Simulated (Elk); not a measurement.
Field-gradient calculation, with input and output: InAs (part 1 of 2)

- system: InAs (F-43m, 2 atoms in the cell)
- method: DFT, PBE, all-electron APW+lo, Dirac cores, scalar-relativistic bands, no spin polarisation (Elk 11.2.3 (patched build))

The structure derives from an entry of the Crystallography Open Database. The run did not end well. It belongs to a series of runs on one base structure; here: linear mixing, beta0 = 0.05.

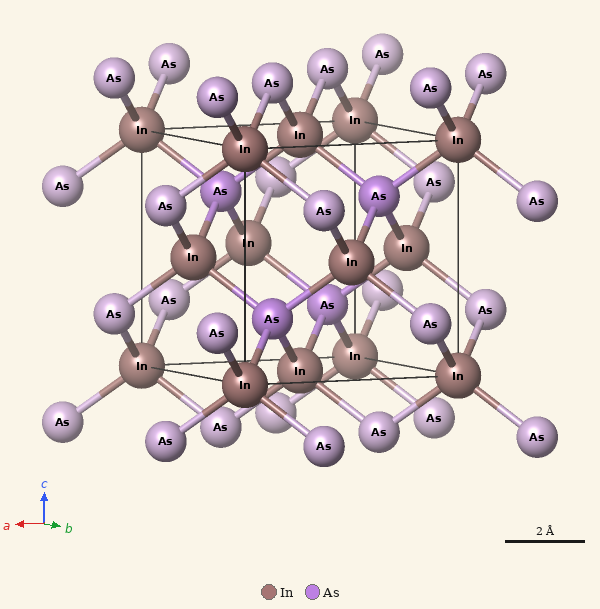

*The input geometry (ball-and-stick view of the cell 4 times as large as that of the calculation, set on its symmetry axes, seen at an oblique angle; neighbours outside the cell are drawn fainter).*

Near neighbours in the crystal (not all of them lie inside the picture): In has 4 As at 2.62 Å; As has 4 In at 2.62 Å.

### The input (elk.in)
```
tasks
  0
  110
  115

xctype
  20

rgkmax
  8.0

gmaxvr
  16.0

lmaxapw
  10

lmaxo
  7

lmaxi
  3

nrmtscf
  2.0

nempty
  8

epspot
  1e-06

epsengy
  1e-05

maxscl
  60

hmaxvr
  6.0

lradstp
  4

swidth
  0.002

mixtype
  0

beta0
  0.05

tforce
  .true.

sppath
  './'

avec
  0.00000000000 5.71453180087 5.71453180087
  5.71453180087 0.00000000000 5.71453180087
  5.71453180087 5.71453180087 0.00000000000

atoms
  2
  'In.in'
  1
  0.000000000000 0.000000000000 0.000000000000   0.000 0.000 0.000
  'As.in'
  1
  0.750000000000 0.750000000000 0.750000000000   0.000 0.000 0.000

ngridk
  8 8 8
```

### Species file In.in
```
 'In'                                       : spsymb
 'indium'                                   : spname
  -49.0000                                  : spzn
   209300.4102                              : spmass
  0.285714E-06    2.3700    54.7600    600    : rminsp, rmt, rmaxsp, nrmt
  16                                        : nstsp
   1   0   1   2.00000  T                   : nsp, lsp, ksp, occsp, spcore
   2   0   1   2.00000  T
   2   1   1   2.00000  T
   2   1   2   4.00000  T
   3   0   1   2.00000  T
   3   1   1   2.00000  T
   3   1   2   4.00000  T
   3   2   2   4.00000  T
   3   2   3   6.00000  T
   4   0   1   2.00000  T
   4   1   1   2.00000  F
   4   1   2   4.00000  F
   4   2   2   4.00000  F
   4   2   3   6.00000  F
   5   0   1   2.00000  F
   5   1   1   1.00000  F
   1                                        : apword
    0.1500   0  F                           : apwe0, apwdm, apwve
   0                                        : nlx
   5                                        : nlorb
   0   2                                    : lorbl, lorbord
    0.1500   0  F                           : lorbe0, lorbdm, lorbve
    0.1500   1  F
   1   2                                    : lorbl, lorbord
    0.1500   0  F                           : lorbe0, lorbdm, lorbve
    0.1500   1  F
   2   2                                    : lorbl, lorbord
    0.1500   0  F                           : lorbe0, lorbdm, lorbve
    0.1500   1  F
   1   2                                    : lorbl, lorbord
    0.1500   0  F                           : lorbe0, lorbdm, lorbve
   -2.7840   0  T
   2   2                                    : lorbl, lorbord
    0.1500   0  F                           : lorbe0, lorbdm, lorbve
   -0.6687   0  T
```

### Species file As.in
```
 'As'                                       : spsymb
 'arsenic'                                  : spname
  -33.0000                                  : spzn
   136573.7220                              : spmass
  0.348155E-06    2.1800    44.7786    500    : rminsp, rmt, rmaxsp, nrmt
  12                                        : nstsp
   1   0   1   2.00000  T                   : nsp, lsp, ksp, occsp, spcore
   2   0   1   2.00000  T
   2   1   1   2.00000  T
   2   1   2   4.00000  T
   3   0   1   2.00000  T
   3   1   1   2.00000  T
   3   1   2   4.00000  T
   3   2   2   4.00000  F
   3   2   3   6.00000  F
   4   0   1   2.00000  F
   4   1   1   1.00000  F
   4   1   2   2.00000  F
   1                                        : apword
    0.1500   0  F                           : apwe0, apwdm, apwve
   0                                        : nlx
   5                                        : nlorb
   0   2                                    : lorbl, lorbord
    0.1500   0  F                           : lorbe0, lorbdm, lorbve
    0.1500   1  F
   1   2                                    : lorbl, lorbord
    0.1500   0  F                           : lorbe0, lorbdm, lorbve
    0.1500   1  F
   2   2                                    : lorbl, lorbord
    0.1500   0  F                           : lorbe0, lorbdm, lorbve
    0.1500   1  F
   2   2                                    : lorbl, lorbord
    0.1500   0  F                           : lorbe0, lorbdm, lorbve
   -1.4917   0  T
   0   2                                    : lorbl, lorbord
    0.1500   0  F                           : lorbe0, lorbdm, lorbve
   -0.5401   0  T
```

### Standard output
```
┌─────────────────────────────────┐
│ Elk code version 11.2.3 started │
└─────────────────────────────────┘

┌──────────────────┐
│ Current task : 0 │
└──────────────────┘

Warning(gndstate): failed to reach self-consistency after 60 loops

Warning(gndstate): core states of species 1 leak from the muffin-tin :   0.4712263138E-03

Warning(gndstate): core states of species 2 leak from the muffin-tin :   0.5443338115E-03

Warning(gndstate): forces or DFT+U at lmaxo under 8 : 7
 silicon's forces are 2 per cent off at 6: type lmaxo 8 and lmaxapw 10

Warning(gndstate): forces can be off the total's slope: 2 to 8 per cent in diamond at rgkmax 7
 and under, 4e-4 Ha/bohr in iron by PBE: check them with a larger rgkmax

┌────────────────────┐
│ Current task : 110 │
└────────────────────┘

Info(mossbauer):
 Mossbauer parameters written to MOSSBAUER.OUT

┌────────────────────┐
│ Current task : 115 │
└────────────────────┘

Info(writeefg): electric field gradient written to EFG.OUT

┌──────────────────┐
│ Elk code stopped │
└──────────────────┘
```

### INFO.OUT (set-up, first and last loops)
```
┌─────────────────────────┐
│ Elk code version 11.2.3 │
└─────────────────────────┘

All units are atomic (Hartree, Bohr, etc.)

┌─────────────────────────────────────────────────┐
│ Ground-state run starting from atomic densities │
└─────────────────────────────────────────────────┘

Lattice vectors :
   0.000000000       5.714531801       5.714531801
   5.714531801       0.000000000       5.714531801
   5.714531801       5.714531801       0.000000000

Reciprocal lattice vectors :
 -0.5497550391      0.5497550391      0.5497550391
  0.5497550391     -0.5497550391      0.5497550391
  0.5497550391      0.5497550391     -0.5497550391

Unit cell volume      :    373.2260575
Brillouin zone volume :   0.6646111879

Muffin-tin inner radius fraction :   0.1000000000E-01

Nuclei treated as point charges

Species : 1 (In)
 parameters loaded from : In.in
 name : indium
 nuclear charge    :   -49.00000000
 electronic charge :    49.00000000
 atomic mass :    209300.4102
 muffin-tin radius :    2.370000000
 number of radial points in muffin-tin :   1197
 inner part over the whole radius :   0.9904406913E-02
 number on inner part of muffin-tin    :    865
 approximate nuclear radius :   0.8768807633E-04
 number of mesh points to nuclear radius :    463
 atomic positions (lattice), magnetic fields (Cartesian) :
  1 :   0.00000000  0.00000000  0.00000000    0.00000000  0.00000000  0.00000000

Species : 2 (As)
 parameters loaded from : As.in
 name : arsenic
 nuclear charge    :   -33.00000000
 electronic charge :    33.00000000
 atomic mass :    136573.7220
 muffin-tin radius :    2.180000000
 number of radial points in muffin-tin :    997
 inner part over the whole radius :   0.9465724962E-02
 number on inner part of muffin-tin    :    713
 approximate nuclear radius :   0.7712558785E-04
 number of mesh points to nuclear radius :    372
 atomic positions (lattice), magnetic fields (Cartesian) :
  1 :   0.75000000  0.75000000  0.75000000    0.00000000  0.00000000  0.00000000

Total number of atoms per unit cell :    2
Total muffin-tin volume :    99.15823553
 ratio of muffin-tin to unit cell volume :   0.2656787583

Spin treatment :
 spin-unpolarised

Number of Bravais lattice symmetries :   48
Number of crystal symmetries         :   24
Crystal has no inversion symmetry
Complex Hermitian eigensolver will be used

k-point grid :      8     8     8
k-point offset :    0.000000000       0.000000000       0.000000000
k-point set is reduced with full crystal symmetry group
Total number of k-points :       43

Muffin-tin radius times maximum |G+k| :    8.000000000
 using average radius
Maximum |G+k| for APW functions       :    3.516483516
Maximum (1/2)|G+k|²                   :    6.182828161
Maximum |G| for potential and density :    16.00000000
Constant for pseudocharge density :    9
 order of it for each species :   16  16
 order of it for pair densities of each species (exact exchange by exxq0 0: 17) :   14  12
Radial integration step length :    4

G-vector grid sizes :     42    42    42
Number of G-vectors :    25821

Maximum angular momentum used for
 APW functions            :   10
 outer part of muffin-tin :    7
 inner part of muffin-tin :    3

Total nuclear charge    :   -82.00000000
Total core charge       :    48.00000000
Total valence charge    :    34.00000000
Total excess charge     :    0.000000000
Total electronic charge :    82.00000000

Effective Wigner radius, rₛ :    1.028071134

Number of empty states         :     16
Total number of valence states :     34
Total number of core states    :     48

Third-order local-orbitals added for an l without core states : T
Total number of local-orbitals :     37

Exchange-correlation functional :     20     0     0
 Perdew-Burke-Ernzerhof, Phys. Rev. Lett. 77, 3865 (1996)
 gradient requirement :    1
 generalised gradient approximation (GGA)

Smearing type :    3
 Fermi-Dirac
Smearing width :   0.2000000000E-02
Effective electronic temperature (K) :    631.5500496

Mixing type :    0
 Linear mixing

Kohn-Sham potential initialised from atomic data

┌──────────────────────────────┐
│ Self-consistent loop started │
└──────────────────────────────┘

┌─────────────────┐
│ Loop number : 1 │
└─────────────────┘

Energies :
 Fermi                       :     0.68761940991900E-01
 sum of occupied eigenvalues :     -4856.6495728084
 electron kinetic            :      8491.9087443451
 core electron kinetic       :      8101.0005135963
 Coulomb                     :     -16393.052067554
 Coulomb potential           :     -13025.801753272
 nuclear-nuclear             :     -813.48001085884
 electron-nuclear            :     -18148.583182762
 Hartree                     :      2569.0111260671
 Madelung                    :     -9880.1511909175
 xc potential                :     -322.75656388134
 exchange                    :     -239.66383544069
 correlation                 :     -4.2497504223421
 electron entropic           :    -0.72555571379602E-05
 total energy                :     -8145.0569163271

Density of states at Fermi energy :   0.3998784831
 (states/Hartree/unit cell)

Estimated indirect band gap :   0.1119604742E-01
 from k-point 1 to k-point 1
Estimated direct band gap   :   0.1119604742E-01
 at k-point 1

Charges :
 core                        :    48.00000000
 valence                     :    34.00000000
 interstitial                :    4.177390450
 muffin-tins (core leakage)
  species : 1 (In)
   atom 1                    :    46.74981866     (  0.4863244764E-03)
  species : 2 (As)
   atom 1                    :    31.07279089     (  0.5451727536E-03)
 total in muffin-tins        :    77.82260955
 total calculated charge     :    81.99883723
 total charge                :    82.00000000
 error                       :   0.1162767973E-02

┌─────────────────┐
│ Loop number : 2 │
└─────────────────┘

Energies :
 Fermi                       :     0.74183037574122E-01
 sum of occupied eigenvalues :     -4856.3749468107
 electron kinetic            :      8492.0269292324
 core electron kinetic       :      8100.9820365724
 Coulomb                     :     -16393.141983343
 Coulomb potential           :     -13025.690728884
 nuclear-nuclear             :     -813.48001085884
 electron-nuclear            :     -18148.867354598
 Hartree                     :      2569.2053821139
 Madelung                    :     -9880.2966189006
 xc potential                :     -322.71114715890
 exchange                    :     -239.66763835206
 correlation                 :     -4.2499576215190
 electron entropic           :    -0.95980279752776E-05
 total energy                :     -8145.0326596819

Density of states at Fermi energy :   0.5654128567
 (states/Hartree/unit cell)

Estimated indirect band gap :   0.9526476215E-02
 from k-point 1 to k-point 1
Estimated direct band gap   :   0.9526476215E-02
 at k-point 1
```

Run time: the Elk run behind this (2 atoms in its input) lasted 3.5 min of wall time on one thread (processor not recorded).
